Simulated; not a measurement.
# Band-structure calculation of PbS

- system: PbS (Cmcm, 4 atoms in the cell)
- method: DFT, LDA, plane waves, PAW, no spin polarisation

The structure derives from a Materials Project entry. The geometry comes from this level: r2scan-rvv10. Figures and captions count atoms from 1; the log counts them from 0 in places.

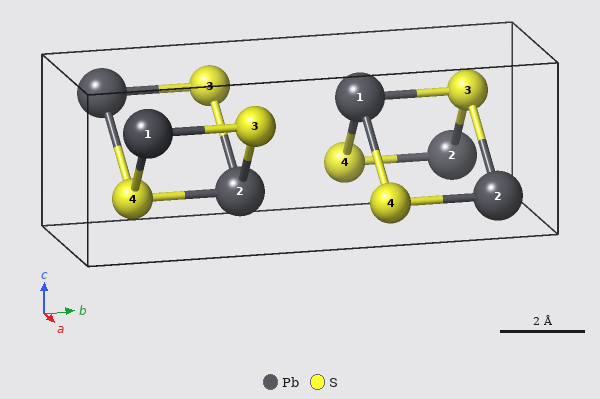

**Figure 1.** The structure (ball-and-stick view of the cell 2 times as large as that of the calculation, set on its symmetry axes, seen slightly off an axis; atoms are numbered from 1 in the order of the input).

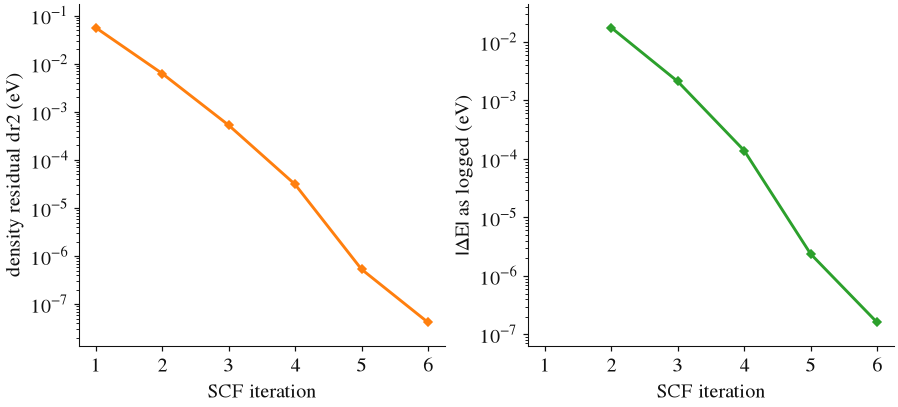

**Figure 2.** Convergence of the self-consistent field: density residual dr2 and size of the energy change against the SCF iteration. The residual falls at every step.

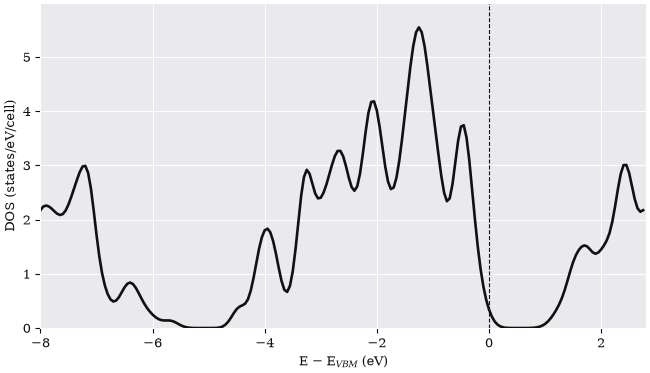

**Figure 3.** Density of states (the curve is built from the levels of the k mesh with Gaussians 0.3 eV wide, which also blur the band edges), with energies from the valence-band top. There is a gap of 1.04 eV on the k-point mesh. Small ripples come from the finite k-point mesh.

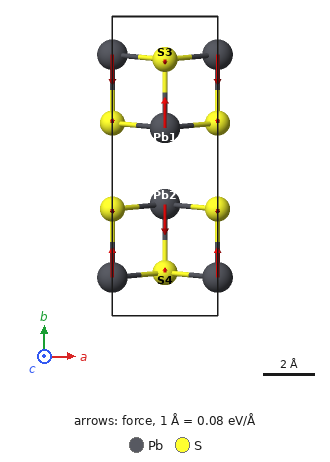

**Figure 4.** Forces on the atoms as red arrows (ball-and-stick view of the cell 2 times as large as that of the calculation, set on its symmetry axes, along the c axis; atoms are numbered from 1 in the order of the input). The largest act on Pb1, Pb2 (0.10 eV/Å). The geometry is not a stationary point of this energy.

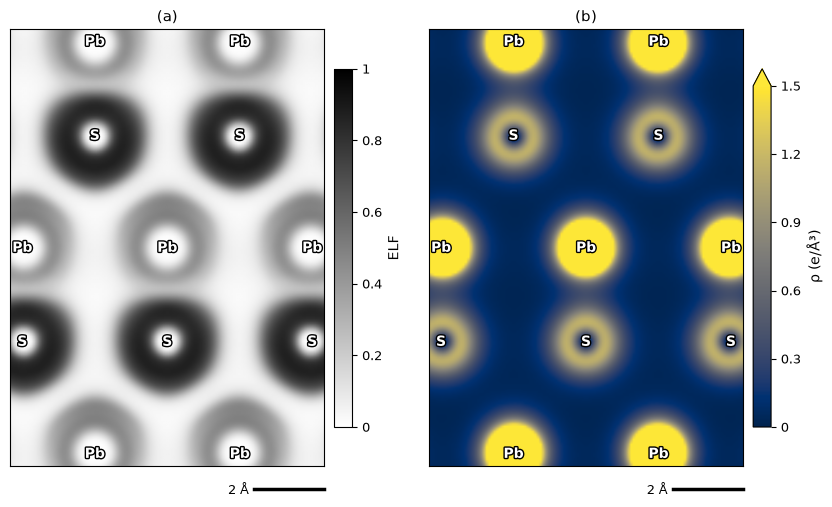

**Figure 5.** (a) electron localisation function; (b) valence electron density on the (001) plane of the conventional cell. The plane passes through Pb and S nuclei. Pb–S (2.68 Å): the density is about 0.38 e/Å³ at the midpoint; the ELF peaks at about 0.85 in the valence shell of S, 0.8 Å from its nucleus, and drops to about 0.25 between the two atoms. Away from the nuclei the density in this plane falls to 0.03 e/Å³ at its lowest. The plotted fields are those of the smooth pseudo-waves, so they aren't physical inside the PAW spheres.

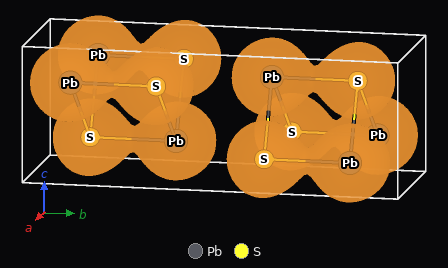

**Figure 6.** Isosurface of the valence electron density at 0.3 e/Å³ (orange), seen slightly off an axis. Sticks mark near contacts. The outline is the cell set on symmetry axes. At this value the density breaks into separate islands; it holds about 80 % of the electrons treated as valence (semicore included). It is pinched off along the Pb–S (2.97 Å) contacts. On the grid the lowest density along these lines, outside the cores, is 0.38 e/Å³ (Pb–S, 2.68 Å) and 0.22 e/Å³ (Pb–S, 2.97 Å).

The input and output of the run follow.

The input:
```yaml
crystal:
  lattice:
    - [2.0637484146, -5.8692756833, 0.0]
    - [2.0637484146, 5.8692756833, 0.0]
    - [0.0, 0.0, 4.2604423703]
  atoms:
    - { symbol: Pb, position: [0.87227726, 0.12772274, 0.75] }
    - { symbol: Pb, position: [0.12772274, 0.87227726, 0.25] }
    - { symbol: S, position: [0.6436799886, 0.3563200114, 0.75] }
    - { symbol: S, position: [0.3563200114, 0.6436799886, 0.25] }
kpoints:
  mp_grid: { grid: [6, 6, 6] }
  band_path:
    path:
      - [0.0, 0.0, 0.0]
      - [-0.5, 0.5, 0.0]
      - [-0.2809089674, 0.7190910326, 0.0]
      - [0.2809089674, 0.2809089674, 0.0]
      - [0.0, 0.0, 0.5]
      - [0.2809089674, 0.2809089674, 0.5]
      - [-0.2809089674, 0.7190910326, 0.5]
      - [-0.5, 0.5, 0.5]
      - [0.0, 0.5, 0.0]
      - [-0.5, -0.5, 0.36849]
      - [0.453125, 0.453125, 0.0]
      - [-0.5, 0.5, 0.35]
    npoints: 1
hamiltonian:
  xc: lda
scf:
  occupations: { method: fixed }
  n_extra_bands: 5
output:
  forces: true
  stress: true
  eigenvalues: true
  write_density: true
  write_potential: true
  elf: true
  volumetric_format: npy
```

Launch command:
```bash
dft run input.yaml --threads 4 --pin off --max-ram 7372MiB --backend cpu --events-out ev --progress --plain --runs-dir out
```

Output:
```
scf.n_extra_bands = 5 over 20 filled bands (N_el = 40.0): the run solves 25 bands
Engine: dft, x86_64-unknown-linux-gnu
Pseudopotentials: kind: paw
Pseudopotential: Pb, paw, valence charge 14, recommended cutoff 420 eV (normal), Pb.paw
Pseudopotential: S, paw, valence charge 6, recommended cutoff 420 eV (normal), S.paw
Functional definition: SPW92
  exchange = slater_x
  correlation = pw_c
Crystal: 4 atoms, lattice volume = 103.211 Å³
Basis set: ecut = 420 eV, 1999 PW (Γ)
Bands: 25, of which v1, the nominal top of the filled ones, is band 20 counted from 1 (19 counted from 0)
Symmetry: 8 space group operations
Space group: Cmcm (ITA 63), of the structure as read, at distance tolerance 4.7e-5 Å
k-points: 52 of 216
Non-local potential: Pb, projectors of the file, l = 0: 2, l = 1: 2, l = 2: 2, l = 3: 2
Non-local potential: S, projectors of the file, l = 0: 2, l = 1: 2, l = 2: 2
PAW form: soft (Blöchl's): semilocal exchange-correlation on the pseudo side does not see the compensation charge
PAW frozen core: Pb, regenerated for the run's functional, and the local potential with it (the file was generated under x = pbe(κ = 0.804, μ = 0.2195149727645171), c = pbe(β = 0.06672455060314922))
PAW frozen core: S, regenerated for the run's functional, and the local potential with it (the file was generated under x = pbe(κ = 0.804, μ = 0.2195149727645171), c = pbe(β = 0.06672455060314922))
PAW one-centre angular grid: Pb, 590 points (default); XC on 64 Gauss nodes
PAW one-centre angular grid: S, 110 points (default); XC on 64 Gauss nodes
Initial density: superposition of atomic densities (neutral atoms: chi_scale 0, normalization atom), corrected by the library's trained network
Initial wavefunctions: pseudopotential atomic-orbital guess
Functional: x = slater, c = lda
SCF iter   1: F=—  HF=-24945.754104 eV  |F-HF|=—  |Δ(HF+E_count)|=         —  Δρ=6.15e-3  dr2=5.59e-2  ethr=1.77e-3  ⟨swp⟩=5.0  Hψ=5153  notcnv=0  defer=142
preconditioner: auto → Resta (q_TF=auto, 2.330 Å⁻¹)  ε∞=3.7  [insulator: Δε(μ)=0.947 eV  Ē_g=14.198 eV  n_scr=26 (ndim 8)  ℏωp=23.1 eV  f_vac=0.000  ε∞_Penn≈3.7]
SCF iter   2: F=—  HF=-24945.736595 eV  |F-HF|=—  |Δ(HF+E_count)|=   1.75e-2  Δρ=2.73e-3  dr2=6.24e-3  ethr=1.40e-4  ⟨swp⟩=2.0  Hψ=1839  notcnv=0  defer=156
SCF iter   3: F=—  HF=-24945.734490 eV  |F-HF|=—  |Δ(HF+E_count)|=   2.11e-3  Δρ=7.15e-4  dr2=5.27e-4  ethr=1.56e-5  ⟨swp⟩=3.0  Hψ=2389  notcnv=0  defer=156
SCF iter   4: F=—  HF=-24945.734351 eV  |F-HF|=—  |Δ(HF+E_count)|=   1.39e-4  Δρ=1.90e-4  dr2=3.10e-5  ethr=1.32e-6  ⟨swp⟩=2.0  Hψ=1466  notcnv=0  defer=144
SCF iter   5: F=—  HF=-24945.734349 eV  |F-HF|=—  |Δ(HF+E_count)|=   2.38e-6  Δρ=2.42e-5  dr2=5.35e-7  ethr=7.74e-8  ⟨swp⟩=2.1  Hψ=1582  notcnv=0  defer=108
SCF iter   6: F=-24945.734349 eV  HF=-24945.734349 eV  |F-HF|=2.09e-8  |Δ(HF+E_count)|=   1.61e-7  Δρ=4.82e-6  dr2=4.22e-8  ethr=2.50e-10  ⟨swp⟩=15.0  Hψ=11665  notcnv=0
SCF 1 converged in 6 iterations: F = -24945.734349 eV  dr2 = 4.22e-8
  greatest PAW one-centre occupation: 0.982 electrons in one spin orbital (limit 2), on the Pb atom at site 1 (counted from 0), in its partial waves of l = 2
NSCF: frozen V_eff on 12 k-points
SCF converged after 6 iterations
Free energy (F): -24945.734349 eV
Harris-Foulkes:  -24945.734349 eV  (|F-HF|=2.09e-8)
Internal energy: -24945.734349 eV  (E = F + TS)
E sigma→0 (E₀):  -24945.734349 eV
Fermi energy:    7.605272 eV
--- Per-component energies (eV) ---
  E_band       = -119.186493
  E_kinetic    = 788.946787
  E_local      = -2465.995202  (includes V_loc(G=0)·N_el)
  E_nonlocal   = 767.459558
  E_hartree    = 956.002587
  E_xc         = -630.921213
  E_vxc        = -442.485256  (∫ρ·V_xc dr)
  E_paw        = -21339.808599  (= ΣΔE_a)
  E_vpaw       = -679.119560  (= ΣTr[D̂ρ^β])
  E_aug_tail   = 0.000093  (compensation charges beyond the density's cutoff)
  E_ewald      = -3021.569328
  E_core_change = 0.150968  (= ΣΔE_core)
  E_smearing   = -0.000000  (= −TS)
  E_closure    = 0.000000  (closes the sum)
  Σ components = -24945.734349   (vs F -24945.734349, Δ=0.00e0)
--- Forces (eV/Å), atoms counted from 1 ---
  atom   1  Pb     0.00000000     0.09822711     0.00000000
  atom   2  Pb     0.00000000    -0.09822711     0.00000000
  atom   3  S      0.00000000    -0.01673601     0.00000000
  atom   4  S      0.00000000     0.01673601     0.00000000
  max |Σ_I F_I| component: 0.00e0 eV/Å
--- Stress (GPa, compression-positive) ---
       -2.821713       0.000000       0.000000
        0.000000      -2.234641       0.000000
        0.000000       0.000000      -3.031301
  P = ⅓ Tr σ = -2.6959 GPa (-26.959 kbar)
--- Band table (eV; the first three rows and the last of 52) ---
  k-point 0: bands = ["-8.7253", "-8.6124", "-8.6101", "-8.5893", "-8.5537", "-8.5508", "-8.5464", "-8.5308", "-8.5221", "-8.4631", "-5.4808", "-3.5259", "0.7449", "1.6547", "3.2301", "4.5493", "5.2202", "5.8848", "6.1206", "7.0935", "12.1841", "12.2103", "12.4000", "13.0468", "13.4516"]
  k-point 1: bands = ["-8.7064", "-8.6135", "-8.6089", "-8.5777", "-8.5638", "-8.5629", "-8.5479", "-8.5200", "-8.5154", "-8.4756", "-5.3161", "-3.5347", "0.3036", "1.2849", "3.3786", "5.0046", "5.4273", "6.0649", "6.4760", "6.9137", "11.5206", "11.6872", "11.9403", "12.4168", "12.7269"]
  k-point 2: bands = ["-8.6674", "-8.6203", "-8.5927", "-8.5834", "-8.5834", "-8.5552", "-8.5412", "-8.5106", "-8.5085", "-8.5059", "-4.8510", "-3.7005", "-0.2664", "0.4859", "3.9063", "5.3948", "5.9700", "6.4571", "6.8454", "7.2113", "10.1326", "10.1993", "10.5485", "11.2200", "12.6745"]
  k-point 51: bands = ["-8.6510", "-8.6510", "-8.5752", "-8.5752", "-8.5525", "-8.5525", "-8.5235", "-8.5235", "-8.5185", "-8.5185", "-4.1281", "-4.1281", "-0.6787", "-0.6787", "6.3822", "6.3822", "6.4629", "6.4629", "7.0515", "7.0515", "9.2481", "9.2481", "10.7517", "10.7517", "11.0652"]
```

File bands.tsv:
```
# k_distance	band_0	band_1	band_2	band_3	band_4	band_5	band_6	band_7	band_8	band_9	band_10	band_11	band_12	band_13	band_14	band_15	band_16	band_17	band_18	band_19	band_20	band_21	band_22	band_23	band_24
# fermi_ev = 7.605272
# lock_threshold_ev = 1e-6
# [0, 0, 0] at k_distance = 0.000000
# [-0.5, 0.5, 0] at k_distance = 0.535261
# [-0.2809089674, 0.7190910326, 0] at k_distance = 1.202294
# [0.2809089674, 0.2809089674, 0] at k_distance = 1.769680
# [0, 0, 0.5] at k_distance = 2.898917
# [0.2809089674, 0.2809089674, 0.5] at k_distance = 3.754158
# [-0.2809089674, 0.7190910326, 0.5] at k_distance = 4.321544
# [-0.5, 0.5, 0.5] at k_distance = 4.988577
# [0, 0.5, 0] at k_distance = 6.081598
# [-0.5, -0.5, 0.36849] at k_distance = 8.443997
# [0.453125, 0.453125, 0] at k_distance = 11.396281
# [-0.5, 0.5, 0.35] at k_distance = 12.963484
# levels_relative_to = fermi_ev
# free_energy_ev = -24945.734349
# largest_residual_norms_ev = 1.646e-4 1.702e-4 1.157e-3 1.715e-4 1.955e-4 1.700e-4 1.809e-4 1.650e-4 1.617e-4 1.711e-4 7.004e-4 7.642e-4 9.104e-4 7.424e-4 1.682e-3 1.792e-3 1.862e-3 1.566e-3 1.296e-3 1.566e-3 1.686e-3 1.617e-3 1.388e-3 2.242e-3 1.998e-3
0.000000	-16.330538	-16.217695	-16.215383	-16.194567	-16.159008	-16.156052	-16.151705	-16.136061	-16.127410	-16.068328	-13.086103	-11.131139	-6.860380	-5.950529	-4.375166	-3.055986	-2.385041	-1.720426	-1.484689	-0.511817	4.578851	4.605023	4.794739	5.441540	5.846320
0.535261	-16.316176	-16.203732	-16.198084	-16.172591	-16.169966	-16.167630	-16.166794	-16.137755	-16.113417	-16.094896	-12.771829	-11.667055	-7.616509	-5.631841	-2.763255	-2.660073	-1.969088	-1.823996	-1.294756	-0.474277	1.043797	4.310011	4.712813	4.784484	5.515312
1.202294	-16.233933	-16.228357	-16.212957	-16.181422	-16.174471	-16.170104	-16.152761	-16.143841	-16.109964	-16.087963	-11.823095	-11.636875	-8.608117	-7.244613	-2.524381	-1.360546	-1.277526	-1.249112	-0.711365	-0.266463	1.502716	1.754321	1.860163	2.642491	3.450748
1.769680	-16.233933	-16.228357	-16.212957	-16.181422	-16.174471	-16.170104	-16.152761	-16.143841	-16.109964	-16.087963	-11.823095	-11.636875	-8.608117	-7.244613	-2.524381	-1.360546	-1.277526	-1.249112	-0.711365	-0.266463	1.502716	1.754321	1.860163	2.642491	3.450748
2.898917	-16.242607	-16.242607	-16.197312	-16.197312	-16.164083	-16.164083	-16.138705	-16.138705	-16.112065	-16.112065	-11.818145	-11.818145	-7.786613	-7.786613	-2.888635	-2.888635	-1.096292	-1.096292	-0.081929	-0.081929	1.698170	1.698170	2.651427	2.651427	5.073703
3.754158	-16.313656	-16.313656	-16.196895	-16.196895	-16.158289	-16.158289	-16.120837	-16.120837	-16.099962	-16.099962	-11.269891	-11.269891	-7.257040	-7.257040	-4.456921	-4.456921	-2.844972	-2.844972	-1.469783	-1.469783	3.107490	3.107490	5.657961	5.657961	6.198697
4.321544	-16.313656	-16.313656	-16.196895	-16.196895	-16.158289	-16.158289	-16.120837	-16.120837	-16.099962	-16.099962	-11.269891	-11.269891	-7.257040	-7.257040	-4.456921	-4.456921	-2.844972	-2.844972	-1.469783	-1.469783	3.107490	3.107490	5.657961	5.657961	6.198697
4.988577	-16.256303	-16.256303	-16.180429	-16.180429	-16.157740	-16.157740	-16.128722	-16.128722	-16.123796	-16.123796	-11.733334	-11.733334	-8.284006	-8.284006	-1.223047	-1.223047	-1.142380	-1.142380	-0.553746	-0.553746	1.642839	1.642839	3.146426	3.146426	3.459906
6.081598	-16.238643	-16.222253	-16.207556	-16.199523	-16.173773	-16.162782	-16.157867	-16.127253	-16.121067	-16.084684	-11.809039	-11.625258	-8.409093	-7.514022	-2.173175	-2.078488	-1.370254	-1.160049	-0.405956	-0.365674	1.702326	1.727329	2.007357	2.948356	3.108611
8.443997	-16.275803	-16.237259	-16.182308	-16.170611	-16.163399	-16.159677	-16.142708	-16.131838	-16.123124	-16.114855	-12.115978	-11.519287	-8.445407	-7.655508	-1.780970	-1.539795	-1.433023	-0.955069	-0.665234	0.078305	1.074972	1.770860	3.152055	3.672708	3.858243
11.396281	-16.310123	-16.204236	-16.195208	-16.179075	-16.167573	-16.166696	-16.163290	-16.142562	-16.110610	-16.097439	-12.721241	-11.638261	-7.743965	-5.756894	-2.698398	-2.586495	-1.902443	-1.811026	-1.190683	-0.481818	1.032119	4.019444	4.716468	4.794352	4.960906
12.963484	-16.278636	-16.234535	-16.181952	-16.168798	-16.164980	-16.160586	-16.144477	-16.133605	-16.123051	-16.113067	-12.171837	-11.510294	-8.426326	-7.541072	-1.863882	-1.633781	-1.478938	-0.951842	-0.637663	0.056726	1.113523	1.721838	3.222052	3.790052	3.993943
```

File rho_z.tsv:
```
# z_ang	rho[e/angstrom^3]
# format = dft-planar-average/11
# lattice	2.063748415	-5.869275683	0.000000000
# lattice	2.063748415	5.869275683	0.000000000
# lattice	0.000000000	0.000000000	4.260442370
# sites	4
# site	82	2.063748415	-4.369995739	3.195331778
# site	82	2.063748415	4.369995739	1.065110593
# site	16	2.063748415	-1.686594927	3.195331778
# site	16	2.063748415	1.686594927	1.065110593
0.000000	1.791377e-1
0.142015	1.928623e-1
0.284029	2.350888e-1
0.426044	3.053002e-1
0.568059	3.958980e-1
0.710074	4.917980e-1
0.852088	5.739157e-1
0.994103	6.222353e-1
1.136118	6.222353e-1
1.278133	5.739157e-1
1.420147	4.917980e-1
1.562162	3.958980e-1
1.704177	3.053002e-1
1.846192	2.350888e-1
1.988206	1.928623e-1
2.130221	1.791377e-1
2.272236	1.928623e-1
2.414251	2.350888e-1
2.556265	3.053002e-1
2.698280	3.958980e-1
2.840295	4.917980e-1
2.982310	5.739157e-1
3.124324	6.222353e-1
3.266339	6.222353e-1
3.408354	5.739157e-1
3.550369	4.917980e-1
3.692383	3.958980e-1
3.834398	3.053002e-1
3.976413	2.350888e-1
4.118428	1.928623e-1
```

File v_z.tsv:
```
# z_ang	v_es[eV]	v_tot[eV]
# format = dft-planar-average/11
# xc	lda
# density_cutoff_ev	1680
# datasets	Pb=:simpson_from_first_knot:soft:shift=-2391751	S=:simpson_from_first_knot:soft:shift=-1176600
# lattice	2.063748415	-5.869275683	0.000000000
# lattice	2.063748415	5.869275683	0.000000000
# lattice	0.000000000	0.000000000	4.260442370
# sites	4
# site	82	2.063748415	-4.369995739	3.195331778
# site	82	2.063748415	4.369995739	1.065110593
# site	16	2.063748415	-1.686594927	3.195331778
# site	16	2.063748415	1.686594927	1.065110593
0.000000	8.667453e0	-3.650343e-1
0.142015	8.164516e0	-9.573498e-1
0.284029	6.841157e0	-2.532839e0
0.426044	5.094053e0	-4.654521e0
0.568059	3.429905e0	-6.762794e0
0.710074	2.230379e0	-8.414458e0
0.852088	1.557950e0	-9.462430e0
0.994103	1.278372e0	-9.954263e0
1.136118	1.278372e0	-9.954263e0
1.278133	1.557950e0	-9.462430e0
1.420147	2.230379e0	-8.414458e0
1.562162	3.429905e0	-6.762794e0
1.704177	5.094053e0	-4.654521e0
1.846192	6.841157e0	-2.532839e0
1.988206	8.164516e0	-9.573498e-1
2.130221	8.667453e0	-3.650343e-1
2.272236	8.164516e0	-9.573498e-1
2.414251	6.841157e0	-2.532839e0
2.556265	5.094053e0	-4.654521e0
2.698280	3.429905e0	-6.762794e0
2.840295	2.230379e0	-8.414458e0
2.982310	1.557950e0	-9.462430e0
3.124324	1.278372e0	-9.954263e0
3.266339	1.278372e0	-9.954263e0
3.408354	1.557950e0	-9.462430e0
3.550369	2.230379e0	-8.414458e0
3.692383	3.429905e0	-6.762794e0
3.834398	5.094053e0	-4.654521e0
3.976413	6.841157e0	-2.532839e0
4.118428	8.164516e0	-9.573498e-1
```

Results in brief:

| quantity | value |
| --- | --- |
| outcome | converged |
| space group (tolerance 0.01 Å) | Cmcm (63) |
| electrons treated | 40 |
| free energy | −24945.7343 eV |
| Fermi energy | 7.605 eV |
| gap on the k-point mesh | 1.04 eV |
| pressure | −2.70 GPa |
| largest force (length of the vector) | 0.098 eV/Å |
| hardware | 4 threads of Intel Xeon (Granite Rapids), 64 GiB of memory available, shared host |
| wall time | 1.5 s (CPU time 4.8 s) |
| peak memory | 0.5 GiB |

Spin–orbit coupling is left out, which matters for Pb.
